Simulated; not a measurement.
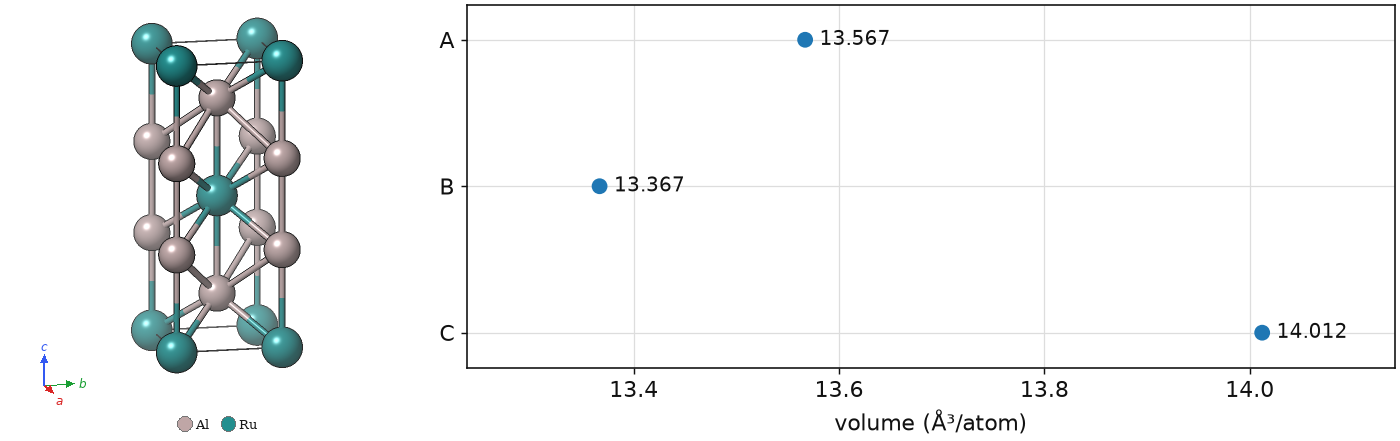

The figure shows the volume by functional for Al₂Ru, space group I4/mmm (No. 139). The labels are replaced by letters. In alphabetical order the cases are: LDA; PBE; PBE+D3(BJ). The conventional cell is drawn beside the plot.

The given structure:
```
Al Ru
1.0
    -1.56042    1.56042    4.22181
     1.56042   -1.56042    4.22181
     1.56042    1.56042   -4.22181
Al Ru
2 1
Direct
  0.65920 0.65920 0.00000
  0.34080 0.34080 0.00000
  0.00000 0.00000 0.00000
```

Calculation: volume and cell lengths of one structure relaxed by several density functionals; plane waves with PAW datasets, Γ-centred k mesh. All runs: no spin polarisation.

occupations Gaussian; smearing width 0.1 eV.

The space group named is that of the starting cell.

### Which letter stands for which functional?

A: PBE+D3(BJ) (13.6 Å³/atom); B: LDA (13.4 Å³/atom); C: PBE (14.0 Å³/atom).

Wall times with 3 atoms in the input, where recorded: PBE cell relaxation, 65 s; PBE+D3(BJ) cell relaxation, 66 s; LDA cell relaxation, 77 s. They ran on one thread of Arm Neoverse V2. This isn't a like-for-like benchmark. The hosts were shared with other jobs. The program was a development build.
